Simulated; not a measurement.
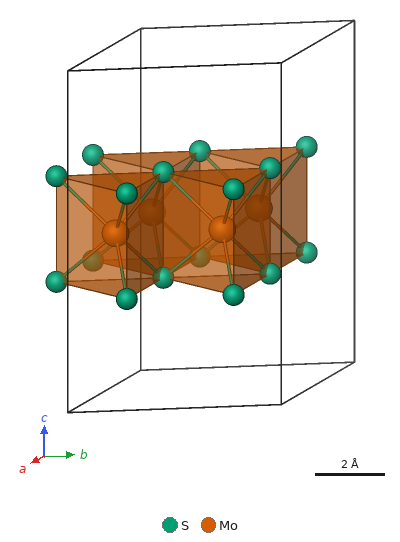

Figure 1. The input geometry (polyhedral view of the cell of the calculation, with the vacuum cut short, seen slightly off an axis; polyhedra are completed across the faces of the cell).

# Single-point calculation of MoS2

MoS2 (slab, 12 atoms in the cell), computed with DFT PBE+D3(BJ), scalar-relativistic, plane waves, PAW, no spin polarisation.

The structure derives from an entry of the Crystallography Open Database. It belongs to a series of runs on one base structure; here: the slab at its places in the relaxed adsorbed structure.

**Input**
```yaml
crystal:
  lattice:
    - [6.3058975141, 0.0, 0.0]
    - [-3.1529487571, 5.4610674409, 0.0]
    - [0.0, 0.0, 23.0985324035]
  atoms:
    - { symbol: S, position: [0.6666666667, 0.3333333333, 0.3463423502] }
    - { symbol: S, position: [0.6666666667, 0.8333333333, 0.3463423502] }
    - { symbol: S, position: [0.1666666667, 0.3333333333, 0.3463423502] }
    - { symbol: S, position: [0.1666666667, 0.8333333333, 0.3463423502] }
    - { symbol: Mo, position: [0.3336544945, 0.1665805491, 0.4142514932] }
    - { symbol: Mo, position: [0.3335103816, 0.666985466, 0.4141806571] }
    - { symbol: Mo, position: [0.8329614824, 0.1664826093, 0.4142693182] }
    - { symbol: Mo, position: [0.8331536898, 0.6665732208, 0.4141845398] }
    - { symbol: S, position: [0.6668451737, 0.3335154294, 0.4822295936] }
    - { symbol: S, position: [0.6662514868, 0.8331300755, 0.4820471597] }
    - { symbol: S, position: [0.1670364138, 0.3336316753, 0.4819171898] }
    - { symbol: S, position: [0.1666035106, 0.8332383893, 0.4821336088] }
basis:
  ecutwfc: 420
kpoints:
  mp_grid: { grid: [3, 3, 1] }
hamiltonian:
  xc: pbe
  dispersion: d3bj
scf:
  occupations: { method: gaussian, width: 0.05 }
output:
  forces: true
  eigenvalues: true
  write_density: true
  volumetric_format: npy
efield:
  axis: 3
  dipole_correction: true
  ramp_width: 0.04
```

Run as:
```bash
dft run input.yaml --threads 4 --pin off --max-ram 10240MiB --backend cpu --events-out ev --progress --plain --runs-dir out
```

**The program's output**
```
Engine: dft, aarch64-unknown-linux-gnu
Pseudopotentials: kind: paw
Pseudopotential: S, paw, valence charge 6, recommended cutoff 420 eV (normal), S.paw
Pseudopotential: Mo, paw, valence charge 14, recommended cutoff 420 eV (normal), Mo.paw
Functional definition: PBE
  parameter kappa = 0.804
  parameter beta = 0.06672455060314922
  exchange = pbe_x(kappa = kappa, mu = beta*pi^2/3)
  correlation = pbe_c(beta = beta)
Crystal: 12 atoms, lattice volume = 795.443 Å³
Basis set: ecut = 420 eV, 15545 PW (Γ), exchange–correlation on 90×90×320 points (8 copies of the dense FFT grid, shifted against one another)
Bands: 64, of which v1, the nominal top of the filled ones, is band 52 counted from 1 (51 counted from 0)
Symmetry: 1 space group operations
Space group: P1 (ITA 1), of the structure as read, at distance tolerance 9.3e-5 Å
k-points: 5 of 9 (time reversal used)
Non-local potential: S, projectors of the file, l = 0: 2, l = 1: 2, l = 2: 2
Non-local potential: Mo, projectors of the file, l = 0: 3, l = 1: 2, l = 2: 2, l = 3: 1
PAW form: soft (Blöchl's): semilocal exchange-correlation on the pseudo side does not see the compensation charge
PAW one-centre angular grid: S, 110 points (default); XC on 64 Gauss nodes
PAW one-centre angular grid: Mo, 590 points (default); XC on 64 Gauss nodes
Initial density: superposition of atomic densities (neutral atoms: chi_scale 0, normalization atom), corrected by the library's trained network
Initial wavefunctions: pseudopotential atomic-orbital guess
Functional: x = pbe(κ = 0.804, μ = 0.2195149727645171), c = pbe(β = 0.06672455060314922)
SCF iter   1: F=—  HF=-27055.021854 eV  |F-HF|=—  |Δ(HF+E_count)|=         —  Δρ=2.91e-3  dr2=2.55e-2  ethr=1.77e-3  p=0.000 e·Å  D=2.31e-5 V/Å  ΔV_dip=-0.00 eV  dr2_dipole=3.42e-8  V_vac-E_F(+/−)=5.22/5.22 eV  ⟨swp⟩=8.4  Hψ=1575  notcnv=0
efield: sawtooth ramp at fractional position 0.8943 (placed from the atoms, in the widest stretch of the axis that holds none; the zero of the levels goes with the place), width 0.0400; the density the first Hamiltonian is built on has a dipole p = 0.000 e·Å; the dipole correction subtracts the counter field D = 2.31e-5 V/Å, which shifts the + side's vacuum level by -0.00 eV against the − side's; the planar-averaged density in the ramp window peaks in size at 1.2e-5 e/Å³
preconditioner: auto → Resta (q_TF=auto, 1.944 Å⁻¹)  ε∞=3.1  [insulator: Δε(μ)=1.781 eV  Ē_g=7.733 eV  σ=0.050 eV  W_gap=1.00  n_scr=80 (ndim 8)  ℏωp=11.2 eV  f_vac=0.703  D(μ)=0.00/eV (n_scr^D=0)  ε∞_Penn≈3.1  vacuum switching on, ρ_ref=4.3e-3 e/Å³]
SCF iter   2: F=—  HF=-27055.043543 eV  |F-HF|=—  |Δ(HF+E_count)|=   2.17e-2  Δρ=1.67e-3  dr2=1.23e-2  ethr=2.45e-5  p=-0.000 e·Å  D=-3.64e-6 V/Å  ΔV_dip=0.00 eV  dr2_dipole=1.19e-8  V_vac-E_F(+/−)=5.10/5.10 eV  ⟨swp⟩=2.2  Hψ=687  notcnv=0  defer=11
SCF iter   3: F=—  HF=-27055.052993 eV  |F-HF|=—  |Δ(HF+E_count)|=   9.45e-3  Δρ=1.02e-3  dr2=1.10e-2  ethr=1.19e-5  p=0.000 e·Å  D=5.15e-6 V/Å  ΔV_dip=-0.00 eV  dr2_dipole=5.73e-8  V_vac-E_F(+/−)=5.11/5.11 eV  ⟨swp⟩=2.0  Hψ=437  notcnv=0  defer=11
SCF iter   4: F=—  HF=-27055.054508 eV  |F-HF|=—  |Δ(HF+E_count)|=   1.51e-3  Δρ=8.18e-5  dr2=7.56e-5  ethr=1.06e-5  p=-0.000 e·Å  D=-1.90e-5 V/Å  ΔV_dip=0.00 eV  dr2_dipole=9.94e-9  V_vac-E_F(+/−)=5.04/5.04 eV  ⟨swp⟩=2.0  Hψ=423  notcnv=0  defer=11
SCF iter   5: F=—  HF=-27055.054293 eV  |F-HF|=—  |Δ(HF+E_count)|=   2.15e-4  Δρ=1.10e-4  dr2=2.54e-4  ethr=7.27e-8  p=0.000 e·Å  D=1.31e-5 V/Å  ΔV_dip=-0.00 eV  dr2_dipole=2.42e-7  V_vac-E_F(+/−)=5.03/5.03 eV  ⟨swp⟩=3.6  Hψ=701  notcnv=0  defer=11
SCF iter   6: F=—  HF=-27055.054271 eV  |F-HF|=—  |Δ(HF+E_count)|=   2.21e-5  Δρ=4.99e-5  dr2=4.47e-5  ethr=7.27e-8  p=-0.000 e·Å  D=-1.17e-5 V/Å  ΔV_dip=0.00 eV  dr2_dipole=7.87e-12  V_vac-E_F(+/−)=5.03/5.03 eV  ⟨swp⟩=2.0  Hψ=435  notcnv=0  defer=11
SCF iter   7: F=—  HF=-27055.054265 eV  |F-HF|=—  |Δ(HF+E_count)|=   6.08e-6  Δρ=9.17e-6  dr2=7.17e-7  ethr=4.29e-8  p=-0.000 e·Å  D=-2.14e-5 V/Å  ΔV_dip=0.00 eV  dr2_dipole=2.80e-8  V_vac-E_F(+/−)=5.03/5.03 eV  ⟨swp⟩=2.0  Hψ=416  notcnv=0  defer=11
SCF iter   8: F=—  HF=-27055.054265 eV  |F-HF|=—  |Δ(HF+E_count)|=   2.84e-7  Δρ=4.87e-6  dr2=1.31e-6  ethr=6.90e-10  p=0.000 e·Å  D=1.29e-5 V/Å  ΔV_dip=-0.00 eV  dr2_dipole=2.56e-7  V_vac-E_F(+/−)=5.03/5.03 eV  ⟨swp⟩=3.6  Hψ=667  notcnv=0  defer=11
SCF iter   9: F=-27055.054265 eV  HF=-27055.054265 eV  |F-HF|=4.92e-8  |Δ(HF+E_count)|=   8.81e-8  Δρ=1.51e-6  dr2=6.01e-8  ethr=9.62e-11  p=-0.000 e·Å  D=-1.73e-5 V/Å  ΔV_dip=0.00 eV  dr2_dipole=7.26e-9  V_vac-E_F(+/−)=5.03/5.03 eV  ⟨swp⟩=10.0  Hψ=1679  notcnv=0
SCF 1 converged in 9 iterations: F = -27055.054265 eV  dr2 = 6.01e-8
  greatest PAW one-centre occupation: 0.998 electrons in one spin orbital (limit 2), on the Mo atom at site 5 (counted from 0), in its partial waves of l = 0
SCF converged after 9 iterations
Free energy (F): -27055.054265 eV
Harris-Foulkes:  -27055.054265 eV  (|F-HF|=4.92e-8)
Internal energy: -27055.054265 eV  (E = F + TS)
E sigma→0 (E₀):  -27055.054265 eV
Fermi energy:    -0.679191 eV
Dipole field:    D = 0.000040 V/Å  (p = 0.000177 e·Å, saw-weighted, corrected)
Work function:   Φ+ = 5.0269 eV   Φ− = 5.0278 eV
Levels:          The Fermi level and band energies are counted from a zero that moves with the ramp; work functions are not
--- Per-component energies (eV) ---
  E_band       = -1850.928051
  E_kinetic    = 2625.191584
  E_local      = -79133.847302  (includes V_loc(G=0)·N_el)
  E_nonlocal   = 796.576832
  E_hartree    = 38047.415638
  E_xc         = -1514.231109
  E_vxc        = -1620.196461  (∫ρ·V_xc dr)
  E_paw        = -17606.218348  (= ΣΔE_a)
  E_vpaw       = -613.483476  (= ΣTr[D̂ρ^β])
  E_aug_tail   = 0.000157  (compensation charges beyond the density's cutoff)
  E_efield     = 0.000000  (sawtooth field / dipole correction)
  E_vefield    = 0.000007  (∫n·V_field dr)
  E_ewald      = 29733.892707
  E_disp       = -3.834424  (pairwise vdW)
  E_smearing   = -0.000000  (= −TS)
  E_closure    = 0.000000  (closes the sum)
  Σ components = -27055.054265   (vs F -27055.054265, Δ=0.00e0)
--- Forces (eV/Å), atoms counted from 1 ---
  atom   1  S      0.00343226    -0.00604975    -0.00264651
  atom   2  S     -0.00061030     0.00724793    -0.01540566
  atom   3  S      0.00127159    -0.00997037     0.01523563
  atom   4  S     -0.00600910     0.00594175    -0.00679347
  atom   5  Mo    -0.03736790     0.01152081    -0.01739399
  atom   6  Mo    -0.01945193    -0.03753765    -0.01080859
  atom   7  Mo     0.03833689     0.03376653    -0.02905322
  atom   8  Mo     0.02100982     0.00731130     0.03049677
  atom   9  S     -0.00371816    -0.00633775    -0.02368872
  atom  10  S      0.02041913     0.00865096     0.02596803
  atom  11  S     -0.01275163    -0.01680552     0.04513759
  atom  12  S     -0.00456117     0.00226235    -0.01113124
  max |Σ_I F_I| component: 8.34e-5 eV/Å
--- Band table (eV; the first three rows and the last of 5) ---
  k-point 0: bands = ["-62.4032", "-62.3611", "-62.3608", "-62.3604", "-36.7262", "-36.7255", "-36.7249", "-36.5628", "-36.4798", "-36.4798", "-36.4793", "-36.4128", "-36.4123", "-36.4115", "-36.3179", "-36.3179", "-15.7431", "-14.4338", "-13.7857", "-13.7833", "-13.7811", "-13.6461", "-13.6433", "-13.6393", "-7.4223", "-7.4205", "-7.4201", "-7.2533", "-6.4445", "-6.4423", "-6.4407", "-5.6788", "-5.6781", "-5.6749", "-4.7268", "-4.7252", "-4.7227", "-4.1418", "-4.1414", "-3.5066", "-3.5039", "-3.4937", "-3.4257", "-3.0175", "-3.0157", "-2.4746", "-2.4729", "-2.4668", "-2.2146", "-2.2126", "-2.2108", "-1.6554", "0.7798", "0.7846", "0.7859", "1.2707", "1.2727", "1.2803", "1.2814", "1.2831", "1.5080", "1.5088", "2.3266", "2.3427"]
  k-point 1: bands = ["-62.3926", "-62.3714", "-62.3610", "-62.3606", "-36.6752", "-36.6742", "-36.6261", "-36.5421", "-36.5005", "-36.4799", "-36.4795", "-36.4657", "-36.4649", "-36.4223", "-36.3888", "-36.3416", "-15.3336", "-14.3778", "-14.2632", "-13.8728", "-13.8069", "-13.8054", "-13.6274", "-13.6228", "-6.9460", "-6.9438", "-6.8617", "-6.8271", "-6.5272", "-6.5269", "-5.8164", "-5.4807", "-5.4185", "-5.4169", "-4.9167", "-4.8150", "-4.8128", "-4.5269", "-4.3992", "-3.9286", "-3.9242", "-3.7209", "-3.5820", "-3.3169", "-3.3147", "-3.2393", "-2.8602", "-2.6608", "-2.5719", "-2.0523", "-2.0445", "-1.9112", "0.7022", "0.7088", "0.7178", "0.7387", "0.7843", "1.0740", "1.1137", "1.3274", "1.3288", "1.7999", "1.8029", "1.8703"]
  k-point 2: bands = ["-62.3926", "-62.3714", "-62.3609", "-62.3607", "-36.6753", "-36.6742", "-36.6260", "-36.5421", "-36.5006", "-36.4798", "-36.4796", "-36.4656", "-36.4649", "-36.4222", "-36.3888", "-36.3417", "-15.3337", "-14.3779", "-14.2632", "-13.8725", "-13.8064", "-13.8058", "-13.6280", "-13.6227", "-6.9468", "-6.9431", "-6.8618", "-6.8271", "-6.5284", "-6.5249", "-5.8164", "-5.4810", "-5.4199", "-5.4154", "-4.9169", "-4.8163", "-4.8118", "-4.5262", "-4.3999", "-3.9284", "-3.9242", "-3.7207", "-3.5830", "-3.3201", "-3.3114", "-3.2393", "-2.8602", "-2.6607", "-2.5712", "-2.0567", "-2.0405", "-1.9109", "0.6996", "0.7126", "0.7171", "0.7383", "0.7841", "1.0731", "1.1133", "1.3274", "1.3280", "1.7977", "1.8039", "1.8714"]
  k-point 4: bands = ["-62.3926", "-62.3714", "-62.3611", "-62.3605", "-36.6748", "-36.6747", "-36.6260", "-36.5421", "-36.5006", "-36.4799", "-36.4795", "-36.4654", "-36.4651", "-36.4223", "-36.3888", "-36.3417", "-15.3337", "-14.3779", "-14.2632", "-13.8726", "-13.8083", "-13.8040", "-13.6257", "-13.6247", "-6.9453", "-6.9445", "-6.8618", "-6.8271", "-6.5274", "-6.5261", "-5.8164", "-5.4810", "-5.4179", "-5.4174", "-4.9167", "-4.8143", "-4.8139", "-4.5263", "-4.3997", "-3.9277", "-3.9249", "-3.7207", "-3.5829", "-3.3193", "-3.3122", "-3.2393", "-2.8601", "-2.6608", "-2.5712", "-2.0544", "-2.0428", "-1.9110", "0.7012", "0.7099", "0.7178", "0.7388", "0.7840", "1.0733", "1.1134", "1.3266", "1.3289", "1.7996", "1.8021", "1.8712"]
```

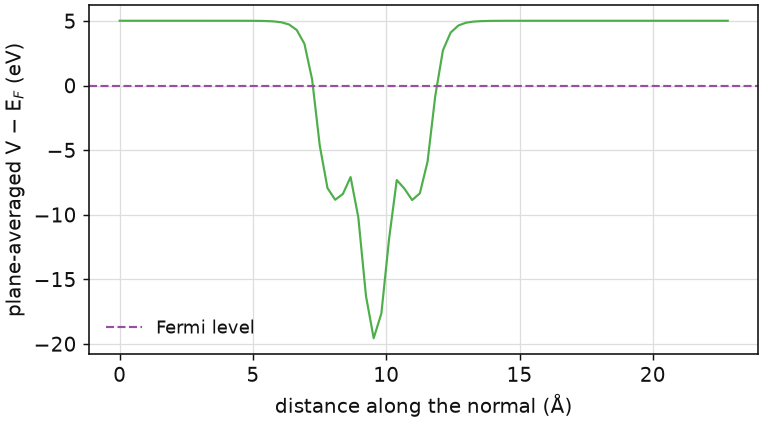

Figure 2. Plane average of the electrostatic potential energy of an electron across the cell, from the Fermi level. The vacuum level lies 5.03 eV above the Fermi level.

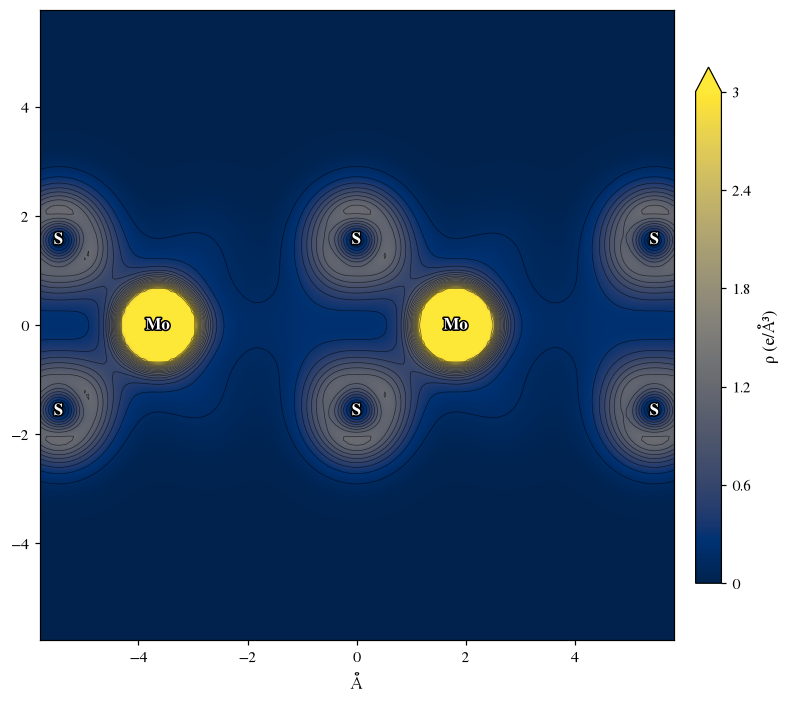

Figure 3. Valence electron density on the (110) plane of the calculation cell, a cut from vacuum to vacuum. The plane passes through S and Mo nuclei. Mo–S (2.40 Å): the density is about 0.61 e/Å³ at the midpoint. The density dies away to nearly zero in the vacuum. In a PAW calculation such maps are meaningful between the atoms, not at the nuclei.

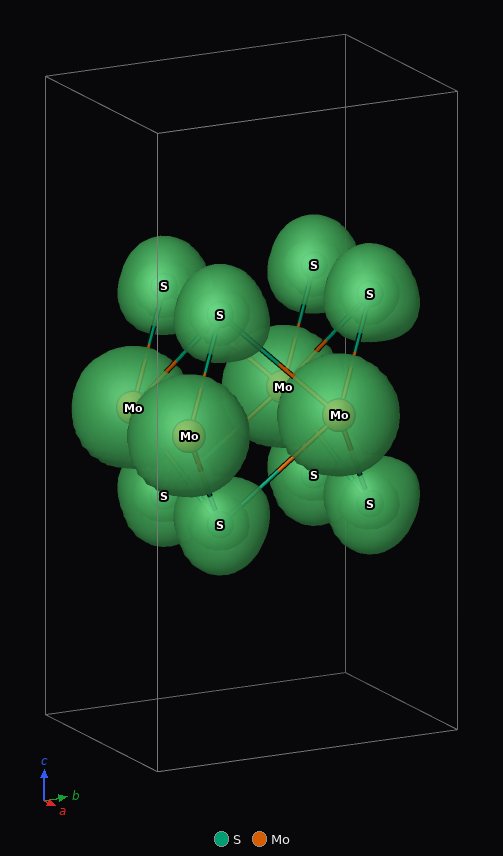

Figure 4. Isosurface of the valence charge density (pseudo) at 1 e/Å³ (green), seen slightly off an axis. Sticks mark near contacts. At this value the density breaks into separate islands; it holds about 45 % of the electrons treated as valence (semicore included). It is pinched off along the Mo–S (2.40 Å) contacts. On the grid the lowest density along these lines, outside the cores, is 0.61 e/Å³ (Mo–S, 2.40 Å).

**Key numbers**

- outcome: converged
- electrons treated: 104
- free energy: −27055.0543 eV
- vacuum level above the Fermi level, top face: 5.03 eV
- vacuum level above the Fermi level, bottom face: 5.03 eV
- Fermi energy: −0.679 eV
- gap on the k-point mesh: 1.78 eV
- vacuum level above the Fermi level (upper face): 5.03 eV
- largest force (length of the vector): 0.059 eV/Å
- hardware: 4 threads of Arm Neoverse V2, 24 GiB of memory available, shared host
- wall time: 7.2 s (CPU time 28 s)
- peak memory: 1.4 GiB
